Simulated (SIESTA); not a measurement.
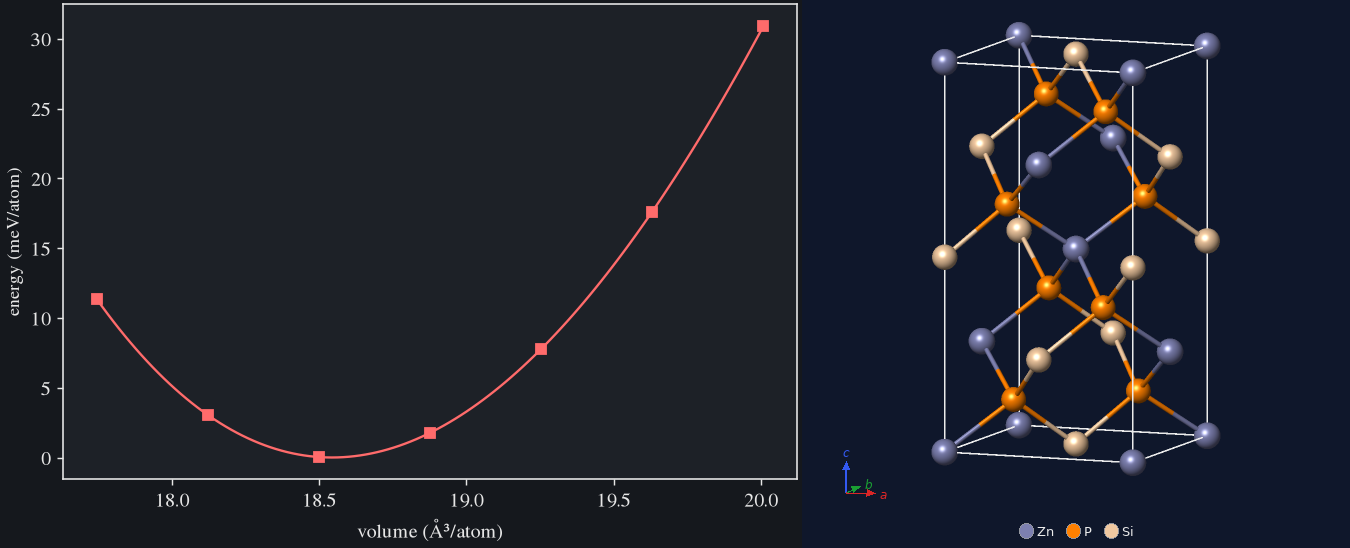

The plot gives the computed energy against volume for ZnSiP₂, space group I-42d (No. 122). The conventional cell is drawn beside the plot.

The given structure:
```cif
data_structure
_symmetry_space_group_name_H-M 'P 1'
_symmetry_Int_Tables_number 1
_cell_length_a 6.4645
_cell_length_b 6.4645
_cell_length_c 6.4645
_cell_angle_alpha 130.885
_cell_angle_beta 130.885
_cell_angle_gamma 71.996
_cell_volume 151.01
loop_
_atom_site_label
_atom_site_type_symbol
_atom_site_fract_x
_atom_site_fract_y
_atom_site_fract_z
_atom_site_occupancy
Zn1 Zn 0.75000 0.25000 0.50000 1
Zn2 Zn 0.00000 0.00000 0.00000 1
P1 P 0.14230 0.62500 0.01730 1
P2 P 0.60770 0.12500 0.98270 1
P3 P 0.87500 0.85770 0.48270 1
P4 P 0.37500 0.39230 0.51730 1
Si1 Si 0.25000 0.75000 0.50000 1
Si2 Si 0.50000 0.50000 0.00000 1
```

Computed with SIESTA 5.4.2: DFT in numerical atomic orbitals with pseudopotentials, no spin polarisation; energies at scaled volumes of the given cell, shape and fractions fixed, counted from the fit's minimum, third-order Birch-Murnaghan fit. Level: LDA.

- k mesh: 5×5×5
- occupations: Fermi–Dirac
- smearing width: 0.05 eV
- potentials: PseudoDojo 0.4 standard, converted to PSML, two zetas on semicore shells
- program settings: basis DZP, mesh cutoff 800 Ry

This calculation gives: equilibrium volume 18.54 Å³/atom and bulk modulus 97.7 GPa.

Now the level changes from LDA to PBE. The second calculation uses k mesh 7×7×7. What happens?

The equilibrium volume rises from 18.54 to 19.61 Å³/atom (+5.8 %) and the bulk modulus falls from 97.7 to 85.5 GPa (−12 %). As usual, the local density approximation binds more tightly than this gradient-corrected functional.

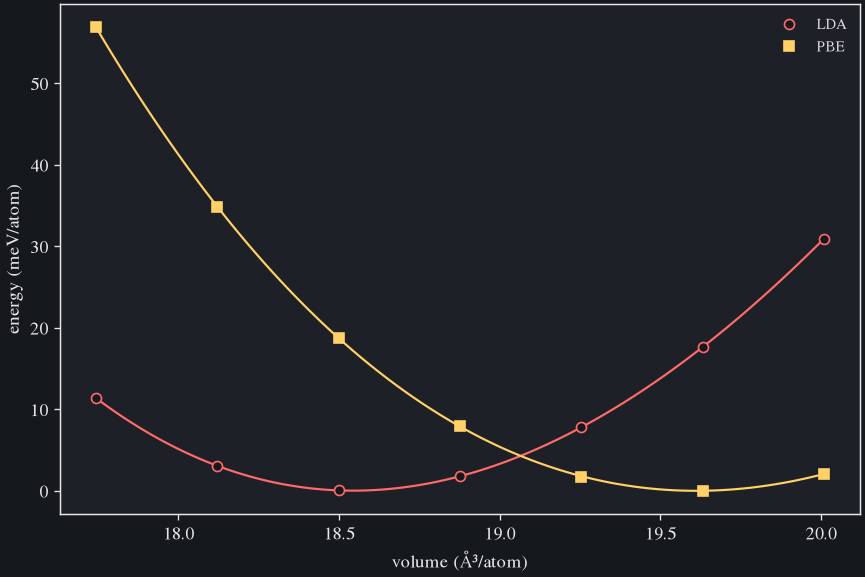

The two results together.

For both, limits of the calculation: mulliken charges of long orbitals; short basis over semicore shells; valence orbitals made in semicore potential; the atomic fractions, and in a volume scan the shape, are frozen while scaling, which makes layered, chain and framework solids too stiff.

V0 and the bulk modulus come from third-order Birch–Murnaghan fits.

Wall time of the runs with 8 atoms in the input: LDA single point (7 runs), 1.9 to 2.4 min each; PBE single point (7 runs), 2.3 to 2.5 min each; LDA equation of state, 15 min; PBE equation of state, 17 min. They ran on one thread of Arm Neoverse V1 or Arm Neoverse V2. Each time covers all that its run computed. The hosts were shared, so the times are rough.
